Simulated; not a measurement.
Run report: TiCo, single-point calculation

TiCo (Pm-3m, 2 atoms in the cell), computed with DFT PBE, scalar-relativistic, plane waves, PAW, spin-polarised.

The structure derives from a Materials Project entry. It belongs to a series of runs on one base structure; here: strain -0.050 along x and y, -0.050 along z, atoms carried along. Figures and captions count atoms from 1; the log counts them from 0 in places.

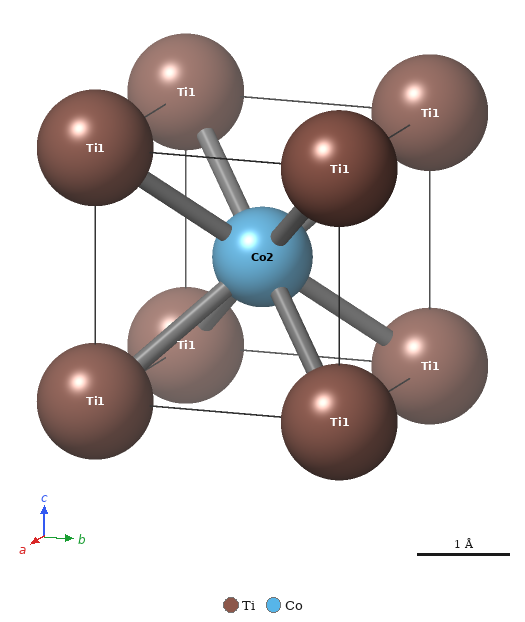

Figure 1. The structure as given in the input (ball-and-stick view of the cell of the calculation, seen slightly off an axis; atoms are numbered from 1 in the order of the input). An atom can appear more than once, as a periodic image. Near neighbours in the periodic cell (some may lie outside the picture): Ti has 8 Co at 2.46 Å; Co has 8 Ti at 2.46 Å.

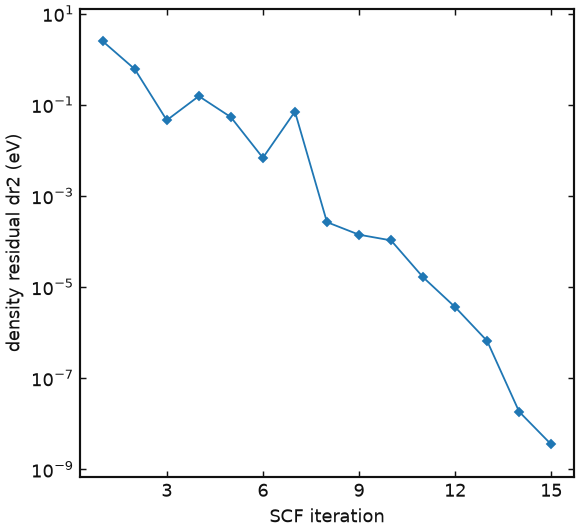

Figure 2. Convergence of the self-consistent field: density residual dr2 against the SCF iteration. The residual falls unevenly and jumps up by a factor of two or more 2 times on the way down.

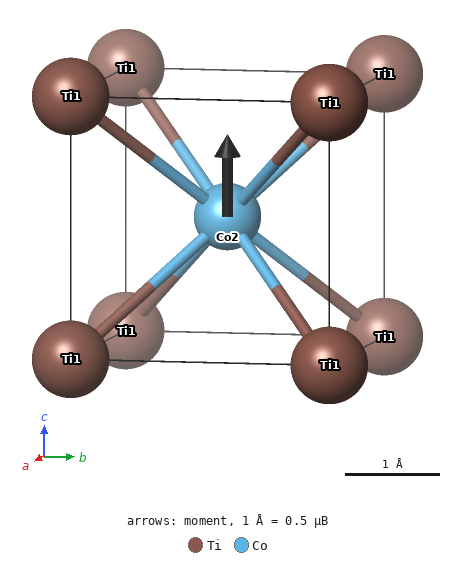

Figure 3. Magnetic moments of the sites as black arrows (ball-and-stick view of the cell of the calculation, seen slightly off an axis; atoms are numbered from 1 in the order of the input); small moments hardly show. The run is collinear, so the axis drawn is arbitrary. Site moments: Co2 (0.45 μB). They are counted near the atoms and needn't add up to the moment of the cell.

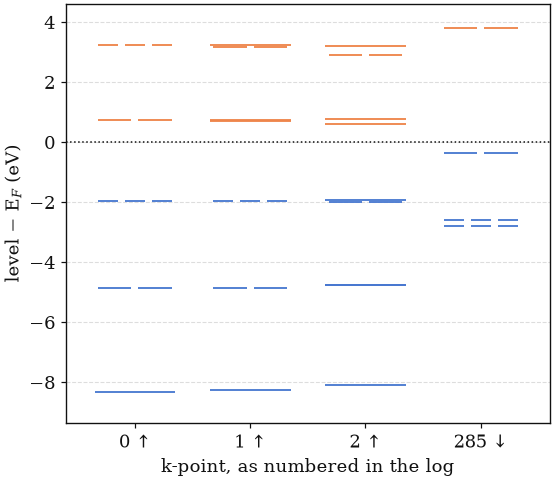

Figure 4. Kohn–Sham levels near the Fermi level (dotted) at the few k-points that the log prints; levels within 0.02 eV of each other stand side by side. The system is metallic on the full mesh.

The input and output of the run follow.

The input:
```yaml
crystal:
  lattice:
    - [2.8363079286, 0.0, 0.0]
    - [0.0, 2.8363079286, 0.0]
    - [0.0, 0.0, 2.8363079286]
  atoms:
    - { symbol: Ti, position: [0.0, 0.0, 0.0] }
    - { symbol: Co, position: [0.5, 0.5, 0.5], spin: 1.09 }
basis:
  ecutwfc: 420
kpoints:
  mp_grid: { grid: [20, 20, 20] }
hamiltonian:
  xc: pbe
scf:
  occupations: { method: gaussian, width: 0.15 }
output:
  forces: true
  stress: true
  eigenvalues: true
  populations: true
magnetization:
  spin_polarized: true
```

Launch command:
```bash
dft run input.yaml --threads 2 --pin off --max-ram 5120MiB --backend cpu --events-out ev --progress --plain --runs-dir out
```

Output:
```
Engine: dft, x86_64-unknown-linux-gnu
Pseudopotentials: kind: paw
Pseudopotential: Ti, paw, valence charge 12, recommended cutoff 420 eV (normal), Ti.paw
Pseudopotential: Co, paw, valence charge 17, recommended cutoff 420 eV (normal), Co.paw
Functional definition: PBE
  parameter kappa = 0.804
  parameter beta = 0.06672455060314922
  exchange = pbe_x(kappa = kappa, mu = beta*pi^2/3)
  correlation = pbe_c(beta = beta)
Crystal: 2 atoms, lattice volume = 22.817 Å³
Basis set: ecut = 420 eV, 461 PW (Γ), exchange–correlation on 40×40×40 points (8 copies of the dense FFT grid, shifted against one another)
Bands: 20, of which v1, the nominal top of the filled ones, is band 15 counted from 1 (14 counted from 0)
Symmetry: 48 space group operations
Space group: Pm-3m (ITA 221), of the structure as read, at distance tolerance 2.8e-5 Å
Magnetic group: BNS 221.92 (UNI 1594), of the structure as read, at distance tolerance 2.8e-5 Å
k-points: 286 of 8000
Non-local potential: Ti, projectors of the file, l = 0: 3, l = 1: 2, l = 2: 3, l = 3: 1
Non-local potential: Co, projectors of the file, l = 0: 3, l = 1: 2, l = 2: 3, l = 3: 1
PAW form: soft (Blöchl's): semilocal exchange-correlation on the pseudo side does not see the compensation charge
PAW one-centre angular grid: Ti, 590 points (default); XC on 64 Gauss nodes
PAW one-centre angular grid: Co, 590 points (default); XC on 64 Gauss nodes
Initial density: superposition of atomic densities (chi_scale 0.1, normalization cell)
Starting moments: Σ|m| = 1.09 μB on 1 of 2 sites
Initial wavefunctions: pseudopotential atomic-orbital guess
Functional: x = pbe(κ = 0.804, μ = 0.2195149727645171), c = pbe(β = 0.06672455060314922)
SCF iter   1: F=—  HF=-7626.130407 eV  |F-HF|=—  |Δ(HF+E_count)|=         —  Δρ=7.15e-2 (↑7.15e-2 ↓6.69e-2)  dr2=2.47e0  dr2_m=4.88e-2  M=0.847 μB ∫|m|=0.984 μB  β_m=0.30  ethr=3.10e-3  ⟨swp⟩=4.4  Hψ=42125  notcnv=0
Mixer restart at iter 1: flushing history
preconditioner: auto → none  [metal: Δε(μ)=0.004 eV  Ē_g=15.123 eV  σ=0.150 eV  W_gap=0.02  n_scr=6 (ndim 8)  ℏωp=33.9 eV  f_vac=0.000  D(μ)=1.28/eV (n_scr^D=18)  sad-step TF]
SCF iter   2: F=—  HF=-7625.088075 eV  |F-HF|=—  |Δ(HF+E_count)|=    1.04e0  Δρ=3.34e-2 (↑2.39e-2 ↓3.34e-2)  dr2=6.03e-1  dr2_m=3.45e-2  M=0.802 μB ∫|m|=0.927 μB  β_m=0.32  ethr=3.10e-3  ⟨swp⟩=2.0  Hψ=22302  notcnv=0  defer=228
SCF iter   3: F=—  HF=-7625.626754 eV  |F-HF|=—  |Δ(HF+E_count)|=   5.39e-1  Δρ=1.54e-2 (↑1.17e-2 ↓1.54e-2)  dr2=4.56e-2  dr2_m=1.49e-2  M=0.811 μB ∫|m|=0.934 μB  β_m=0.36  ethr=2.08e-3  ⟨swp⟩=2.5  Hψ=19150  notcnv=0  defer=229
SCF iter   4: F=—  HF=-7625.896274 eV  |F-HF|=—  |Δ(HF+E_count)|=   2.70e-1  Δρ=2.54e-2 (↑6.14e-3 ↓2.54e-2)  dr2=1.54e-1  dr2_m=2.51e-2  M=0.745 μB ∫|m|=0.853 μB  β_m=0.36  ethr=1.57e-4  ⟨swp⟩=2.6  Hψ=20453  notcnv=0  defer=221
SCF iter   5: F=—  HF=-7626.197008 eV  |F-HF|=—  |Δ(HF+E_count)|=   3.01e-1  Δρ=1.87e-2 (↑5.16e-3 ↓1.87e-2)  dr2=5.33e-2  dr2_m=2.80e-2  M=0.691 μB ∫|m|=0.791 μB  β_m=0.55  ethr=1.57e-4  ⟨swp⟩=2.1  Hψ=22768  notcnv=0  defer=220
SCF iter   6: F=—  HF=-7626.275224 eV  |F-HF|=—  |Δ(HF+E_count)|=   7.82e-2  Δρ=9.29e-3 (↑9.29e-3 ↓3.52e-3)  dr2=6.81e-3  dr2_m=8.42e-3  M=0.626 μB ∫|m|=0.708 μB  β_m=0.84  ethr=1.57e-4  ⟨swp⟩=2.0  Hψ=21105  notcnv=0  defer=185
SCF iter   7: F=—  HF=-7626.275920 eV  |F-HF|=—  |Δ(HF+E_count)|=   6.96e-4  Δρ=1.18e-2 (↑1.18e-2 ↓9.11e-3)  dr2=7.05e-2  dr2_m=4.75e-4  M=0.554 μB ∫|m|=0.618 μB  β_m=0.84  ethr=2.35e-5  ⟨swp⟩=2.0  Hψ=22919  notcnv=0  defer=189  recentre
SCF iter   8: F=—  HF=-7626.277348 eV  |F-HF|=—  |Δ(HF+E_count)|=   1.43e-3  Δρ=2.86e-3 (↑1.54e-3 ↓2.86e-3)  dr2=2.64e-4  dr2_m=9.84e-4  M=0.521 μB ∫|m|=0.579 μB  β_m=0.96  ethr=2.35e-5  ⟨swp⟩=2.0  Hψ=23932  notcnv=0  defer=182
SCF iter   9: F=—  HF=-7626.277396 eV  |F-HF|=—  |Δ(HF+E_count)|=   4.86e-5  Δρ=5.93e-4 (↑5.93e-4 ↓4.57e-4)  dr2=1.40e-4  dr2_m=1.76e-5  M=0.463 μB ∫|m|=0.512 μB  β_m=0.98  ethr=9.10e-7  ⟨swp⟩=2.0  Hψ=22126  notcnv=0  defer=173
SCF iter  10: F=—  HF=-7626.277437 eV  |F-HF|=—  |Δ(HF+E_count)|=   4.06e-5  Δρ=5.75e-4 (↑2.00e-4 ↓5.75e-4)  dr2=1.05e-4  dr2_m=7.94e-6  M=0.449 μB ∫|m|=0.496 μB  β_m=0.99  ethr=4.81e-7  ⟨swp⟩=2.2  Hψ=14157  notcnv=0  defer=173
SCF iter  11: F=—  HF=-7626.277437 eV  |F-HF|=—  |Δ(HF+E_count)|=   2.78e-7  Δρ=1.92e-4 (↑1.92e-4 ↓1.06e-4)  dr2=1.63e-5  dr2_m=3.99e-7  M=0.450 μB ∫|m|=0.499 μB  β_m=0.99  ethr=3.62e-7  ⟨swp⟩=2.0  Hψ=14923  notcnv=0  defer=173
SCF iter  12: F=—  HF=-7626.277440 eV  |F-HF|=—  |Δ(HF+E_count)|=   2.35e-6  Δρ=7.28e-5 (↑7.28e-5 ↓6.84e-5)  dr2=3.61e-6  dr2_m=9.03e-9  M=0.451 μB ∫|m|=0.500 μB  β_m=1.00  ethr=5.62e-8  ⟨swp⟩=1.6  Hψ=12790  notcnv=0  defer=173
SCF iter  13: F=—  HF=-7626.277440 eV  |F-HF|=—  |Δ(HF+E_count)|=   8.59e-8  Δρ=3.22e-5 (↑1.96e-5 ↓3.22e-5)  dr2=6.51e-7  dr2_m=9.86e-9  M=0.452 μB ∫|m|=0.501 μB  β_m=0.71  ethr=1.24e-8  ⟨swp⟩=2.0  Hψ=14717  notcnv=0  defer=173
SCF iter  14: F=—  HF=-7626.277440 eV  |F-HF|=—  |Δ(HF+E_count)|=   5.48e-8  Δρ=5.93e-6 (↑3.09e-6 ↓5.93e-6)  dr2=1.82e-8  dr2_m=6.52e-10  M=0.452 μB ∫|m|=0.501 μB  β_m=0.85  ethr=2.25e-9  ⟨swp⟩=1.5  Hψ=12640  notcnv=0  defer=173
SCF iter  15: F=-7626.277440 eV  HF=-7626.277440 eV  |F-HF|=3.19e-9  |Δ(HF+E_count)|=   2.21e-9  Δρ=2.29e-6 (↑1.73e-6 ↓2.29e-6)  dr2=3.49e-9  dr2_m=2.43e-11  M=0.452 μB ∫|m|=0.501 μB  ethr=6.27e-11  ⟨swp⟩=3.4  Hψ=34455  notcnv=0
SCF 1 converged in 15 iterations: F = -7626.277440 eV  dr2 = 3.49e-9
  greatest PAW one-centre occupation: 1.000 electrons in one spin orbital (limit 2), on the Co atom at site 1 (counted from 0), in its partial waves of l = 1
SCF converged after 15 iterations
Magnetization: 0.4515 μB (14.7258 up, 14.2742 down)
Absolute magnetization: 0.5024 μB (∫|ρ↑−ρ↓|, with the PAW one-centre terms)
Spin contamination: 0.0191 ħ² per cell (⟨S²⟩ above its minimum at these occupations)
Per-site moments (μB) at R_I (Å): [(0.020693645083216423, 1.0132298216381632), (0.44605966086816284, 1.0132298216381632)]
Free energy (F): -7626.277440 eV
Harris-Foulkes:  -7626.277440 eV  (|F-HF|=3.19e-9)
Internal energy: -7626.251301 eV  (E = F + TS)
E sigma→0 (E₀):  -7626.264370 eV
Entropy (-TS):   -0.026139 eV (-13.070 meV/atom)
Fermi energy:    19.944420 eV
--- Per-component energies (eV) ---
  E_band       = -313.829394
  E_kinetic    = 740.151001
  E_local      = -3587.316754  (includes V_loc(G=0)·N_el)
  E_nonlocal   = 461.105897
  E_hartree    = 1535.080186
  E_xc         = -260.902560
  E_vxc        = -333.129955  (∫ρ·V_xc dr)
  E_paw        = -2565.203659  (= ΣΔE_a)
  E_vpaw       = -664.802700  (= ΣTr[D̂ρ^β])
  E_aug_tail   = 0.000278  (compensation charges beyond the density's cutoff)
  E_ewald      = -3949.165689
  E_smearing   = -0.026139  (= −TS)
  E_closure    = 0.000000  (closes the sum)
  Σ components = -7626.277440   (vs F -7626.277440, Δ=0.00e0)
--- Forces (eV/Å), atoms counted from 1 ---
  atom   1  Ti    -0.00000000     0.00000000     0.00000000
  atom   2  Co     0.00000000     0.00000000     0.00000000
  max |Σ_I F_I| component: 6.22e-29 eV/Å
--- Stress (GPa, compression-positive) ---
       34.098535       0.000000       0.000000
        0.000000      34.098535       0.000000
        0.000000       0.000000      34.098535
  P = ⅓ Tr σ = 34.0985 GPa (340.985 kbar)
--- Band table (eV; the first three rows and the last of 572) ---
  k-point 0 ↑: bands = ["-75.6328", "-38.9146", "-38.9146", "-38.9146", "-36.9747", "-13.0301", "-13.0301", "-13.0301", "11.6072", "15.0624", "15.0624", "17.9661", "17.9661", "17.9661", "20.6760", "20.6760", "23.1849", "23.1849", "23.1849", "30.0168"]
  k-point 1 ↑: bands = ["-75.6327", "-38.9164", "-38.9145", "-38.9145", "-36.9724", "-13.0432", "-13.0293", "-13.0293", "11.6647", "15.0880", "15.0939", "17.9619", "17.9619", "17.9768", "20.6442", "20.6895", "23.0948", "23.0948", "23.1708", "29.7589"]
  k-point 2 ↑: bands = ["-75.6324", "-38.9218", "-38.9141", "-38.9141", "-36.9656", "-13.0810", "-13.0269", "-13.0269", "11.8354", "15.1641", "15.1852", "17.9503", "17.9503", "18.0082", "20.5499", "20.7267", "22.8484", "22.8484", "23.1297", "29.0884"]
  k-point 285 ↓: bands = ["-75.0966", "-38.4367", "-38.4367", "-38.4367", "-36.7750", "-13.3869", "-13.3869", "-13.3869", "17.1568", "17.1568", "17.1568", "17.3332", "17.3332", "17.3332", "19.5849", "19.5849", "23.7399", "23.7399", "28.3715", "29.6520"]
--- Löwdin populations: 2 sites ---
  site symbol       q [e]    m [muB]
     0     Ti     11.8704     0.0306
     1     Co     16.8244     0.4357
  spilling = 0.010524 (of n_electrons = 29.000000)
```

File populations.tsv:
```
# site	symbol	l	j	q_up	q_dn
# orbitals = lowdin
# n_electrons = 29.000000
# spilling = 0.010524
0	Ti	0_3S	-	0.951378	0.951134
0	Ti	0_4S	-	0.452112	0.453470
0	Ti	1_3P	-	2.994332	2.994422
0	Ti	2_3D	-	1.552675	1.520910
1	Co	0_3S	-	0.986574	0.986644
1	Co	0_4S	-	0.442643	0.427197
1	Co	1_3P	-	2.995511	2.995345
1	Co	2_3D	-	4.205325	3.785121
```

Key numbers:

```json
{"quantity": "outcome", "value": "converged"}
{"quantity": "space group (tolerance 0.01 Å)", "value": "Pm-3m (221)"}
{"quantity": "electrons treated", "value": "29"}
{"quantity": "free energy", "value": "−7626.2774 eV"}
{"quantity": "Fermi energy", "value": "19.944 eV"}
{"quantity": "gap on the k-point mesh", "value": "none (metallic)"}
{"quantity": "net moment of the cell", "value": "0.45 μB"}
{"quantity": "integrated absolute moment", "value": "0.50 μB"}
{"quantity": "pressure", "value": "34.10 GPa"}
{"quantity": "largest force (length of the vector)", "value": "under 0.001 eV/Å"}
{"quantity": "hardware", "value": "2 threads of Intel Xeon @ 2.50GHz (Skylake/Cascade Lake), 189 GiB of memory available, shared host"}
{"quantity": "wall time", "value": "37 s (CPU time 67 s)"}
{"quantity": "peak memory", "value": "0.55 GiB"}
```

Remarks:

The cell is under a pressure of 34 GPa at this level, so it is not at its volume of zero pressure.
